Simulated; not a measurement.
**Geometry relaxation of Cu**

- system: Cu (P6₃/mmc, 2 atoms in the cell)
- method: DFT, LDA, plane waves, PAW

The structure derives from a Materials Project entry.

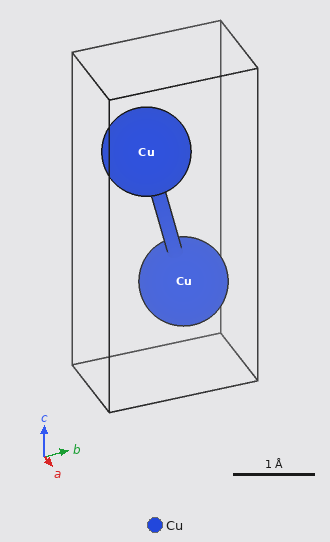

The starting structure (ball-and-stick view of the cell of the calculation, seen slightly off an axis).

**Input**
```yaml
crystal:
  lattice:
    - [2.4428851239, 0.0, 0.0]
    - [-1.221442562, 2.1156005758, 0.0]
    - [0.0, 0.0, 4.0063332158]
  atoms:
    - { symbol: Cu, position: [0.3333333333, 0.6666666667, 0.25], spin: 2.0 }
    - { symbol: Cu, position: [0.6666666667, 0.3333333333, 0.75] }
basis:
  ecutwfc: 420
kpoints:
  mp_grid: { grid: [18, 18, 10] }
hamiltonian:
  xc: lda
scf:
  occupations: { method: fermi_dirac, width: 0.15 }
  max_iter: 50
output:
  forces: true
  eigenvalues: true
  stress: true
relax:
  adjacent_minimum: "off"
  f_tol: 0.001
  max_steps: 60
  cell: { stress_tol: 0.02, p_target: 22.0 }
```

Hardware: 1 thread of AMD EPYC (Zen 5), 64 GiB of memory available, shared host.

Command:
```bash
dft run input.yaml --threads 1 --pin off --max-ram 3072MiB --backend cpu --events-out ev --progress --plain --runs-dir out
```

**What the program printed**
```
Error: inconsistent input (magnetization.spin_polarized): false but per-atom `spin:`, `per_species`, `initial_magnetization`, `magnetic_field`, or `spin_locking` is set
```

**What the run reported**

```tsv
quantity	value
outcome	refused by the program
space group (tolerance 0.01 Å)	P6₃/mmc (194)
```

**Diagnosis**

A setting was made wrong on purpose: a moment without spin polarisation (`magnetization` and `crystal.atoms[0].spin`). The program refused the input: “inconsistent input (magnetization.spin_polarized): false but per-atom `spin:`, `per_species`, `initial_magnetization`, `magnetic_field`, or `spin_locking` is set” Results for this metal are sensitive to the k-point mesh.

Run time: the run behind this (2 atoms in its input) lasted 0.02 s of wall time on one thread of AMD EPYC 9R45 (Zen 5). The machine was shared, and the program was a development build.
